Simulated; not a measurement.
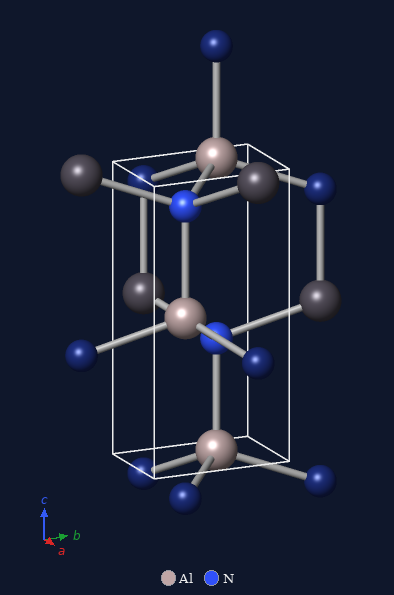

The crystal in a ball-and-stick representation, seen slightly off an axis. Atoms at the boundary of the conventional unit cell (the box) are drawn once for each face, edge or corner they touch. Atoms outside the box are added where they are bonded to one inside, in fainter colours.

AlN, space group P6_3mc (No. 186), a = 3.09 Å, b = 3.09 Å, c = 4.94 Å, α = 90.00°, β = 90.00°, γ = 120.00°.

Run with DFT PBEsol, scalar-relativistic, plane waves, PAW and these settings: a cutoff energy of 420 eV, Brillouin-zone sampling on a 12×12×6 mesh, no spin polarisation.

### Predict the gap.

An insulator at this level, with a gap of 4.29 eV on the k-mesh (the true edges may lie between mesh points, so the gap can be somewhat smaller).

### State the electronic part of the dielectric constant.

ε∞ averages 4.5.

The structure comes from a structure as deposited in the Crystallography Open Database. The cell was then strained or its atoms displaced on purpose. It went into a calculation with the program.

The PBEsol phonon run behind this took 68 s of wall time on one thread of Intel Xeon 6975P-C (Granite Rapids), with a peak memory of 0.75 GiB. The host was shared, so the time is rough. The program was a development build.
